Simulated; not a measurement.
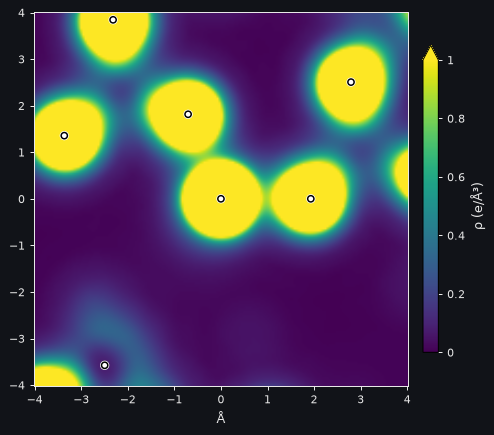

A point defect in SiO2, in a 48-site supercell (relaxed): valence pseudo-density, on a plane through the defect site (centre) and two of its neighbours; periodic copies of the defect may show near the edges. Circles mark nuclei.

Host space group Ima2; k mesh 1×2×1, Gaussian smearing of 0.05 eV; spin-polarised. The whole host distorts in the relaxation (its database cell isn't a minimum at this level), so more than the defect changes. Periodic copies of the defect are only 8.0 Å apart, so its states may overlap. The defect started at one place with small seeded moments; other sites and spin states weren't tried.

Method: DFT PBE, scalar-relativistic, plane waves, PAW.

**Which defect is it: interstitial H, Sn on a silicon site or an oxygen vacancy?**

Sn on a silicon site: the site holds an atom whose density differs from that of its host twins. Counted by group, the number of valence electrons is unchanged (the map also holds any semicore shells that the PAW files keep).

Run times: 4 min (neutral defect) and 8.8 s (perfect supercell), on 4 threads of Arm Neoverse N1 (shared host).
